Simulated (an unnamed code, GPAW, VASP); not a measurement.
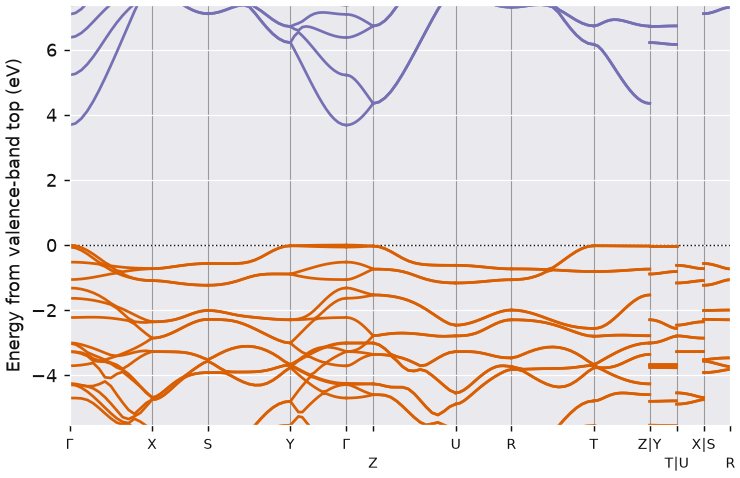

Band structure. Energies are counted from the top of the valence band.

**Which system does the plot belong to?**
A. Al2O3, space group Pnnm (No. 58), 10 atoms in the cell (a = 4.61 Å, b = 9.56 Å, c = 3.12 Å, α = 90.00°, β = 90.00°, γ = 90.00°); revTPSS
B. wurtzite GaP, space group P6_3mc, 4 atoms in the cell (a = 3.842 Å, c = 6.333 Å (hexagonal axes)); optB88-vdW+SOC
C. Si3N4, space group P-43m, 7 atoms in the cell (cubic a = 4.131 Å); PBE

A. A wide-gap semiconductor or insulator. The gap along this path is 3.68 eV and direct: both edges lie at Γ. At Y the top valence band lies only 0.02 eV lower. The top valence level at Γ is a single band, not degenerate (spin aside). The next level lies only 0.06 eV lower. The direct gaps are 4.38 eV at Z, 6.24 eV at Y and 7.67 eV at S. A primitive orthorhombic lattice: the path Γ–X–S–Y–Γ–Z–U–R–T–Z|Y–T|U–X|S–R runs through the special points of its Brillouin zone.

Method: revTPSS, VASP PAW PBE potentials, release 64 (Al, O), no spin polarisation, no spin-orbit coupling, 6×3×9 k mesh, 520 eV cutoff, Fermi-Dirac smearing of 0.05 eV (VASP 6.6.1).

The PAW data sets were made with another functional. LDA, GGA and most meta-GGA functionals understate gaps. The usual form of Al2O3 is corundum. In reduced coordinates of the cell that was run, X is (0, 0, 0.5), S is (0.5, 0, 0.5), Y is (0.5, 0, 0), Z is (0, 0.5, 0), U is (0, 0.5, 0.5), R is (0.5, 0.5, 0.5) and T is (0.5, 0.5, 0).

Time and hardware:

- VASP: 36 min of wall time on 1 core of an AMD EPYC 7R13 (Zen 3), started by `mpirun -np 1 vasp_std > vasp.out`.

The time is that of one run on a host shared with other jobs, which can slow it.
